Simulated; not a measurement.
## Single-point calculation, with input and output: Ga$_{16}$NO$_{24}$ (charge −1) (part 1 of 2)

The run: single-point calculation of Ga$_{16}$NO$_{24}$ (defect cell, 41 atoms in the cell, total charge −1). Method and program: DFT PBE, scalar-relativistic, plane waves, PAW, spin-polarised.

The structure derives from an entry of the Crystallography Open Database. Figures and captions count atoms from 1; the log counts them from 0 in places.

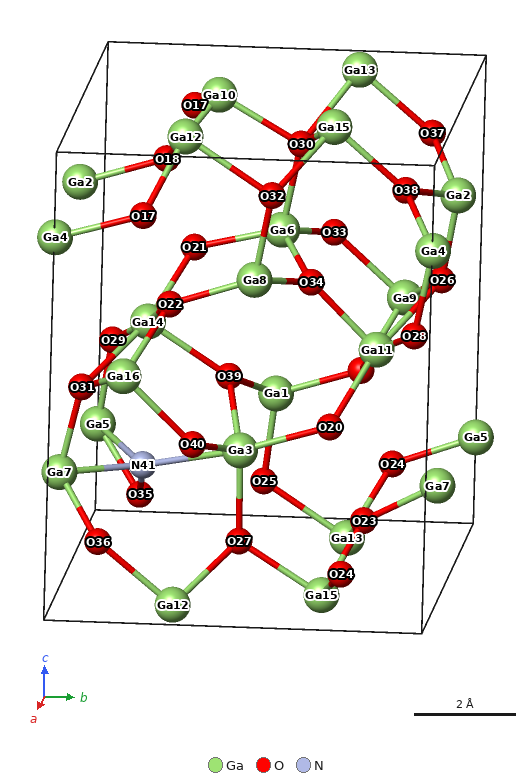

**Figure 1.** The structure (ball-and-stick view of the cell of the calculation, seen at an oblique angle; atoms are numbered from 1 in the order of the input). An atom can appear more than once, as a periodic image.

**The input**
```yaml
crystal:
  lattice:
    - [0.0, -6.0742, -1.0e-06]
    - [4.721011, 1.51855, 5.630009]
    - [-7.492989, 1.51855, 5.630009]
  atoms:
    - { symbol: Ga, position: [0.1873786839, 0.4934608596, 0.3070980166] }
    - { symbol: Ga, position: [0.4551745727, 0.9945681408, 0.8078393218] }
    - { symbol: Ga, position: [0.673135473, 0.4647504785, 0.2991922758], spin: 0.2 }
    - { symbol: Ga, position: [0.9573065572, 0.9968553905, 0.8076533158] }
    - { symbol: Ga, position: [0.0571847328, 0.0079474033, 0.1975907446] }
    - { symbol: Ga, position: [0.3036100354, 0.5126241079, 0.6849461034] }
    - { symbol: Ga, position: [0.5903528188, -0.0216462886, 0.2191576536], spin: 0.2 }
    - { symbol: Ga, position: [0.8079238697, 0.5077934674, 0.696466066] }
    - { symbol: Ga, position: [0.0766199045, 0.8124288115, 0.4951780169] }
    - { symbol: Ga, position: [0.3263325176, 0.3397838122, 0.9734937345] }
    - { symbol: Ga, position: [0.586286578, 0.8070034551, 0.5037754378] }
    - { symbol: Ga, position: [0.8301213403, 0.3178065849, 1.0023367766] }
    - { symbol: Ga, position: [0.1746879242, 0.6897644057, 0.0012924868] }
    - { symbol: Ga, position: [0.4264157006, 0.1804273931, 0.508040732] }
    - { symbol: Ga, position: [0.6831563843, 0.6916631445, -0.0010033138] }
    - { symbol: Ga, position: [0.9293680278, 0.1839911991, 0.5097858925] }
    - { symbol: O, position: [0.0199512154, 0.2362791327, 0.8759210834] }
    - { symbol: O, position: [0.5329562253, 0.2312395055, 0.8826813316] }
    - { symbol: O, position: [0.281922299, 0.7282383563, 0.3854740667] }
    - { symbol: O, position: [0.7736314325, 0.713278342, 0.3799299019] }
    - { symbol: O, position: [0.2259770325, 0.2720309469, 0.6225599041] }
    - { symbol: O, position: [0.7255370815, 0.2749733431, 0.618473958] }
    - { symbol: O, position: [0.4770498138, 0.7709692603, 0.1118772313] }
    - { symbol: O, position: [0.9833570355, 0.7797150118, 0.1168915078] }
    - { symbol: O, position: [0.1393411716, 0.4609427763, 0.1079388421] }
    - { symbol: O, position: [0.3921255673, 0.9491805211, 0.6112670287] }
    - { symbol: O, position: [0.6431342443, 0.4646515216, 0.0984444658] }
    - { symbol: O, position: [0.9068895272, 0.9465237529, 0.6126212217] }
    - { symbol: O, position: [0.1211256621, 0.0486970089, 0.393141786] }
    - { symbol: O, position: [0.361065063, 0.5636767842, 0.8830379038] }
    - { symbol: O, position: [0.6377256607, 0.0367485606, 0.4140107424] }
    - { symbol: O, position: [0.8685782727, 0.5558650632, 0.892268607] }
    - { symbol: O, position: [0.0633992306, 0.6195414341, 0.6259502918] }
    - { symbol: O, position: [0.5753783994, 0.6281183593, 0.6401191461] }
    - { symbol: O, position: [0.274175274, 0.1512995183, 0.1021963664], spin: 0.11 }
    - { symbol: O, position: [0.8204836998, 0.1141381799, 0.1289426018] }
    - { symbol: O, position: [0.1960586462, 0.8887629265, 0.8769002454] }
    - { symbol: O, position: [0.6959995383, 0.8866044663, 0.8723318616] }
    - { symbol: O, position: [0.4287169419, 0.3986380302, 0.3982277253], spin: 0.2 }
    - { symbol: O, position: [0.9285032013, 0.3711327116, 0.3691644977] }
    - { symbol: "N", position: [0.4594804856, 0.1808857136, 0.2095476801], spin: 0.36 }
magnetization:
  spin_polarized: true
total_charge: -1
basis:
  ecutwfc: 420
  fft_grid_basis: typed
kpoints:
  mp_grid: { grid: [2, 2, 1] }
hamiltonian:
  xc: pbe
  pseudopotentials: { kind: paw }
scf:
  occupations: { method: gaussian, width: 0.05 }
output:
  forces: true
  stress: false
  eigenvalues: true
  bader: true
  write_density: true
  volumetric_format: npy
  populations: true
```

Run on 4 threads of Arm Neoverse V2, 24 GiB of memory available, shared host.

Launched with:
```bash
dft run input.yaml --threads 4 --pin off --max-ram 10240MiB --backend cpu --events-out ev --progress --plain --runs-dir out
```

**Log**
```
Engine: dft, aarch64-unknown-linux-gnu
Pseudopotentials: kind: paw
Pseudopotential: Ga, paw, valence charge 13, recommended cutoff 420 eV (normal), Ga.paw
Pseudopotential: O, paw, valence charge 6, recommended cutoff 420 eV (normal), O.paw
Pseudopotential: N, paw, valence charge 5, recommended cutoff 420 eV (normal), N.paw
Functional definition: PBE
  parameter kappa = 0.804
  parameter beta = 0.06672455060314922
  exchange = pbe_x(kappa = kappa, mu = beta*pi^2/3)
  correlation = pbe_c(beta = beta)
Crystal: 41 atoms, lattice volume = 417.692 Å³
Basis set: ecut = 420 eV, 8183 PW (Γ), exchange–correlation on 90×108×128 points (8 copies of the dense FFT grid, shifted against one another)
Bands: 221, of which v1, the nominal top of the filled ones, is band 179 counted from 1 (178 counted from 0)
Symmetry: 1 space group operations
Space group: P1 (ITA 1), of the structure as read, at distance tolerance 7.5e-5 Å
Magnetic group: BNS 1.1 (UNI 1), of the structure as read, at distance tolerance 7.5e-5 Å
k-points: 4
Non-local potential: Ga, projectors of the file, l = 0: 2, l = 1: 2, l = 2: 3, l = 3: 1
Non-local potential: O, projectors of the file, l = 0: 2, l = 1: 2, l = 2: 1
Non-local potential: N, projectors of the file, l = 0: 2, l = 1: 2, l = 2: 1
PAW form: soft (Blöchl's): semilocal exchange-correlation on the pseudo side does not see the compensation charge
PAW one-centre angular grid: Ga, 590 points (default); XC on 64 Gauss nodes
PAW one-centre angular grid: O, 110 points (default); XC on 64 Gauss nodes
PAW one-centre angular grid: N, 110 points (default); XC on 64 Gauss nodes
Initial density: superposition of atomic densities (chi_scale 0.1, normalization cell, long waves kept (reshape's long-wave potential 0.13 eV rms))
Starting moments: Σ|m| = 1.07 μB on 5 of 41 sites
Initial wavefunctions: pseudopotential atomic-orbital guess
Functional: x = pbe(κ = 0.804, μ = 0.2195149727645171), c = pbe(β = 0.06672455060314922)
SCF iter   1: F=—  HF=-74534.394288 eV  |F-HF|=—  |Δ(HF+E_count)|=         —  Δρ=5.81e-2 (↑5.26e-2 ↓5.81e-2)  dr2=3.06e1  dr2_m=2.67e-1  M=0.000 μB ∫|m|=0.150 μB  β_m=0.30  ethr=3.10e-3  ⟨swp⟩=5.5  Hψ=5999  notcnv=0  defer=52
preconditioner: auto → Resta (q_TF=auto, 2.659 Å⁻¹)  ε∞=4.4  [insulator: Δε(μ)=0.461 eV  Ē_g=18.711 eV  σ=0.050 eV  W_gap=1.00  n_scr=128 (ndim 8)  ℏωp=34.4 eV  f_vac=0.000  D(μ)=0.00/eV (n_scr^D=0)  ε∞_Penn≈4.4]
spin=Collinear: Resta preconditioning applied to the charge; magnetization (m = ρ↑ − ρ↓) channel mixes plain (no charge-response kernel on spin).
SCF iter   2: F=—  HF=-74528.722661 eV  |F-HF|=—  |Δ(HF+E_count)|=    5.67e0  Δρ=3.51e-2 (↑3.33e-2 ↓3.51e-2)  dr2=9.99e0  dr2_m=1.55e-1  M=0.500 μB ∫|m|=0.551 μB  β_m=0.30  ethr=3.10e-3  ⟨swp⟩=2.0  Hψ=2706  notcnv=0  defer=270
SCF iter   3: F=—  HF=-74526.279741 eV  |F-HF|=—  |Δ(HF+E_count)|=    2.44e0  Δρ=1.57e-2 (↑1.47e-2 ↓1.57e-2)  dr2=1.73e0  dr2_m=8.17e-2  M=0.500 μB ∫|m|=0.551 μB  β_m=0.30  ethr=2.79e-3  ⟨swp⟩=3.0  Hψ=3478  notcnv=0  defer=276
SCF iter   4: F=—  HF=-74525.820865 eV  |F-HF|=—  |Δ(HF+E_count)|=   4.59e-1  Δρ=6.72e-3 (↑6.60e-3 ↓6.72e-3)  dr2=3.02e-1  dr2_m=4.35e-2  M=0.500 μB ∫|m|=0.552 μB  β_m=0.30  ethr=4.85e-4  ⟨swp⟩=2.0  Hψ=2984  notcnv=0  defer=276
SCF iter   5: F=—  HF=-74525.820836 eV  |F-HF|=—  |Δ(HF+E_count)|=   2.93e-5  Δρ=3.58e-3 (↑3.58e-3 ↓3.22e-3)  dr2=4.61e-2  dr2_m=2.35e-2  M=0.500 μB ∫|m|=0.554 μB  β_m=0.30  ethr=8.44e-5  ⟨swp⟩=2.0  Hψ=2984  notcnv=0  defer=276
SCF iter   6: F=—  HF=-74525.863441 eV  |F-HF|=—  |Δ(HF+E_count)|=   4.26e-2  Δρ=2.39e-3 (↑2.39e-3 ↓2.07e-3)  dr2=1.45e-2  dr2_m=1.28e-2  M=0.500 μB ∫|m|=0.555 μB  β_m=0.30  ethr=1.29e-5  ⟨swp⟩=2.0  Hψ=3058  notcnv=0  defer=276
SCF iter   7: F=—  HF=-74525.875785 eV  |F-HF|=—  |Δ(HF+E_count)|=   1.23e-2  Δρ=1.43e-3 (↑1.43e-3 ↓1.36e-3)  dr2=1.36e-3  dr2_m=6.99e-3  M=0.500 μB ∫|m|=0.556 μB  β_m=0.30  ethr=4.05e-6  ⟨swp⟩=2.0  Hψ=2924  notcnv=0  defer=276
Mixer restart at iter 7: flushing history
spin-set hold released at iteration 7 (site moments contracting): the magnetisation degrees of freedom join the quasi-Newton model from the next iteration; the mixer history was flushed
SCF iter   8: F=—  HF=-74525.877928 eV  |F-HF|=—  |Δ(HF+E_count)|=   2.14e-3  Δρ=1.04e-3 (↑1.04e-3 ↓1.02e-3)  dr2=6.28e-4  dr2_m=3.83e-3  M=0.500 μB ∫|m|=0.558 μB  β_m=0.65  ethr=3.79e-7  ⟨swp⟩=2.0  Hψ=2924  notcnv=0  defer=276
SCF iter   9: F=—  HF=-74525.881101 eV  |F-HF|=—  |Δ(HF+E_count)|=   3.17e-3  Δρ=1.49e-4 (↑1.44e-4 ↓1.49e-4)  dr2=1.60e-4  dr2_m=4.06e-5  M=0.500 μB ∫|m|=0.563 μB  β_m=0.61  ethr=1.75e-7  ⟨swp⟩=3.0  Hψ=3230  notcnv=0  defer=276
SCF iter  10: F=—  HF=-74525.881116 eV  |F-HF|=—  |Δ(HF+E_count)|=   1.56e-5  Δρ=6.55e-5 (↑6.55e-5 ↓5.39e-5)  dr2=2.18e-5  dr2_m=8.83e-6  M=0.500 μB ∫|m|=0.563 μB  β_m=0.79  ethr=4.48e-8  ⟨swp⟩=2.0  Hψ=2924  notcnv=0  defer=276
SCF iter  11: F=—  HF=-74525.880949 eV  |F-HF|=—  |Δ(HF+E_count)|=   1.67e-4  Δρ=2.53e-5 (↑1.69e-5 ↓2.53e-5)  dr2=6.32e-6  dr2_m=3.43e-7  M=0.500 μB ∫|m|=0.563 μB  β_m=0.74  ethr=6.09e-9  ⟨swp⟩=2.5  Hψ=2928  notcnv=0  defer=276
SCF iter  12: F=—  HF=-74525.880950 eV  |F-HF|=—  |Δ(HF+E_count)|=   1.07e-6  Δρ=6.54e-6 (↑6.54e-6 ↓6.16e-6)  dr2=5.09e-7  dr2_m=2.59e-8  M=0.500 μB ∫|m|=0.564 μB  β_m=0.87  ethr=1.76e-9  ⟨swp⟩=2.1  Hψ=2925  notcnv=0  defer=276
SCF iter  13: F=—  HF=-74525.880950 eV  |F-HF|=—  |Δ(HF+E_count)|=   3.77e-7  Δρ=2.94e-6 (↑2.91e-6 ↓2.94e-6)  dr2=1.24e-7  dr2_m=3.05e-9  M=0.500 μB ∫|m|=0.564 μB  β_m=0.89  ethr=2.79e-11  ⟨swp⟩=11.8  Hψ=8728  notcnv=0
SCF iter  14: F=—  HF=-74525.880950 eV  |F-HF|=—  |Δ(HF+E_count)|=   3.54e-8  Δρ=1.99e-6 (↑1.97e-6 ↓1.99e-6)  dr2=4.65e-8  dr2_m=7.11e-10  M=0.500 μB ∫|m|=0.564 μB  β_m=0.75  ethr=2.79e-11  ⟨swp⟩=3.8  Hψ=4931  notcnv=0
SCF iter  15: F=-74525.880950 eV  HF=-74525.880950 eV  |F-HF|=1.75e-10  |Δ(HF+E_count)|=   6.29e-9  Δρ=3.92e-7 (↑3.92e-7 ↓3.90e-7)  dr2=1.76e-9  dr2_m=1.38e-10  M=0.500 μB ∫|m|=0.564 μB  ethr=1.30e-11  ⟨swp⟩=3.1  Hψ=4590  notcnv=0
SCF 1 converged in 15 iterations: F = -74525.880950 eV  dr2 = 1.76e-9
  greatest PAW one-centre occupation: 0.998 electrons in one spin orbital (limit 2), on the Ga atom at site 14 (counted from 0), in its partial waves of l = 2
```

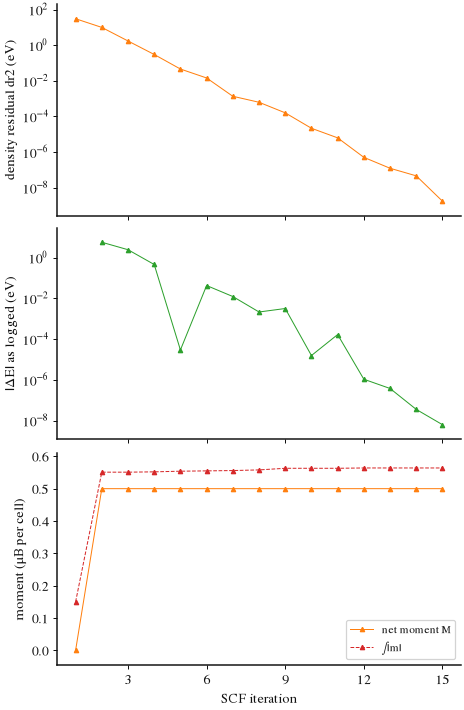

**Figure 2.** Convergence of the self-consistent field: density residual dr2, size of the energy change and magnetic moment against the SCF iteration. The residual falls at every step. The net moment goes from 0.0 to 0.5 μB per cell.

```
SCF converged after 15 iterations
Magnetization: 0.5000 μB (179.2500 up, 178.7500 down)
Absolute magnetization: 0.5650 μB (∫|ρ↑−ρ↓|, with the PAW one-centre terms)
Spin contamination: 0.0031 ħ² per cell (⟨S²⟩ above its minimum at these occupations)
Per-site moments (μB) at R_I (Å): [(-3.4286067896000965e-5, 0.7594574142010828), (-1.8569406662593703e-5, 0.7585677135337703), (-0.0006742203040163134, 0.7684209112308439), (-7.161412907423532e-5, 0.7584309427556901), (0.0006755628224463548, 0.7435417787275874), (-2.2626643878245622e-5, 0.7511397391889515), (0.0018017547245284427, 0.7394469402818186), (-3.4689581992464818e-6, 0.7524981370985689), (1.3485422172326285e-5, 0.7930818351630113), (0.0010393290360816974, 0.7798247944110261), (-3.577428269667678e-5, 0.7760973516363616), (-0.00020918322099352003, 0.8053527174406931), (-6.95042513512807e-5, 0.7912453178082357), (-0.0002442667428952837, 0.7981674994568881), (-3.512891873861981e-5, 0.7873397371424273), (-0.00018319312661480139, 0.7937537610205969), (0.0017332337269191159, 0.7596397528924155), (0.0021143070428105864, 0.7590033430007326), (0.00033619306159313796, 0.7594574142010828), (0.00019148270974399066, 0.801105876380543), (-2.784607153030333e-5, 0.7557357783657342), (-3.085110699118134e-5, 0.7524981370985689), (-0.0007033079396580961, 0.7394469402818186), (5.504934131364927e-5, 0.7435417787275874), (-0.0004780659100947902, 0.7714134594180793), (-7.361954894792502e-7, 0.7650847307121322), (0.001549386882719694, 0.7777484984016189), (4.8153156576396676e-5, 0.7617580897885753), (0.0029798154714645625, 0.7596050761991817), (-8.025189261535316e-5, 0.7732732244079826), (0.0027831733897704892, 0.7656214172692077), (-0.0001847858223181403, 0.7632103054892381), (-1.2953574448833522e-5, 0.7511397391889515), (0.0005874453287081821, 0.7512681132942132), (0.06268582243195844, 0.5653303811489104), (0.03049532646312975, 0.7505577716699814), (0.0011563949411515153, 0.7585677135337703), (1.6518894611607657e-5, 0.7584309427556901), (0.017724019382867114, 0.7655062851639328), (-0.0007145946331895014, 0.7600851029245663), (0.17909502622424708, 0.5653303811489104)]
Free energy (F): -74525.880950 eV
Harris-Foulkes:  -74525.880950 eV  (|F-HF|=1.75e-10)
Internal energy: -74525.880950 eV  (E = F + TS)
E sigma→0 (E₀):  -74525.880950 eV
Entropy (-TS):   -0.000000 eV (-0.000 meV/atom)
Fermi energy:    11.693848 eV
--- Per-component energies (eV) ---
  E_band       = -260.671468
  E_kinetic    = 6249.223991
  E_local      = -36052.993285  (includes V_loc(G=0)·N_el)
  E_nonlocal   = 8131.557916
  E_hartree    = 16186.265602
  E_xc         = -2929.334869
  E_vxc        = -3262.367181  (∫ρ·V_xc dr)
  E_paw        = -35889.867880  (= ΣΔE_a)
  E_vpaw       = -7698.682518  (= ΣTr[D̂ρ^β])
  E_aug_tail   = 0.057674  (compensation charges beyond the density's cutoff)
  E_ewald      = -30220.790100
  E_smearing   = -0.000000  (= −TS)
  E_closure    = -0.000000  (closes the sum)
  E_deformation_potential = -17.503404  (in the stress; not in F)
  Σ components = -74525.880950   (vs F -74525.880950, Δ=0.00e0)
--- Forces (eV/Å), atoms counted from 1 ---
  atom   1  Ga    -0.11185219    -0.22702380    -0.20164718
  atom   2  Ga    -0.00577224     0.04333761     0.14720889
  atom   3  Ga    -0.21639974     0.35860472    -0.68928661
  atom   4  Ga    -0.00786469    -0.04493485     0.15499658
  atom   5  Ga     0.58418859    -0.57723943     0.39612159
  atom   6  Ga    -0.08317821    -0.03381578    -0.06927978
  atom   7  Ga     0.85018853     0.59432576     0.62018402
  atom   8  Ga    -0.09730639     0.01777561    -0.02463178
  atom   9  Ga     0.24252321     0.00325597    -0.01390126
  atom  10  Ga    -0.77925263    -0.02191916    -0.07636909
  atom  11  Ga     0.22624358    -0.00349654    -0.05678288
  atom  12  Ga    -0.42084815     0.09270014     0.04769032
  atom  13  Ga    -0.15815489    -0.03500822     0.16888449
  atom  14  Ga     0.59107232    -0.04226669    -0.39814999
  atom  15  Ga    -0.24483364     0.03814532     0.12464624
  atom  16  Ga     0.14874553     0.00225140    -0.21918598
  atom  17  O      0.18738717     0.11201652    -0.08605737
  atom  18  O      0.18479132    -0.10313689    -0.10813389
  atom  19  O     -0.01862140     0.03751132     0.09038606
  atom  20  O     -0.04882729    -0.05336243     0.05540788
  atom  21  O     -0.10268495     0.03432990     0.06562098
  atom  22  O     -0.05824631    -0.03351908     0.07712706
  atom  23  O     -0.03770211    -0.01541377    -0.34811872
  atom  24  O     -0.04782343     0.00080963    -0.20641606
  atom  25  O      0.14820769     0.07123423     0.04753829
  atom  26  O     -0.10881933     0.00643245    -0.02505727
  atom  27  O      0.38389885    -0.10341678     0.06333805
  atom  28  O     -0.13769914    -0.01446664     0.01299321
  atom  29  O     -0.31666416     0.20854704     0.15649320
  atom  30  O      0.15687868     0.01972118    -0.02782375
  atom  31  O     -0.44592402    -0.21070578     0.23619194
  atom  32  O      0.13877345    -0.03624248    -0.05071678
  atom  33  O      0.05023622     0.01833398     0.03237984
  atom  34  O      0.01095266    -0.03430538     0.10547048
  atom  35  O      1.05826159     1.13769275    -0.85570706
  atom  36  O      0.12610112    -0.49761479    -0.06930757
  atom  37  O      0.01814102     0.01254333    -0.14754649
  atom  38  O      0.00768719    -0.01248304    -0.06894399
  atom  39  O     -0.09042781     0.26985200     0.68994979
  atom  40  O     -0.07558298    -0.07015950     0.11910451
  atom  41  N     -1.49980167    -0.90889500     0.33133017
  max |Σ_I F_I| component: 8.64e-6 eV/Å
--- Band table (eV; the first three rows and the last of 8) ---
```

Cost: the run behind this (41 atoms in its input) took 2 min (wall time) on 4 threads of Arm Neoverse V2. The machine was shared with other jobs. The program was a development build.
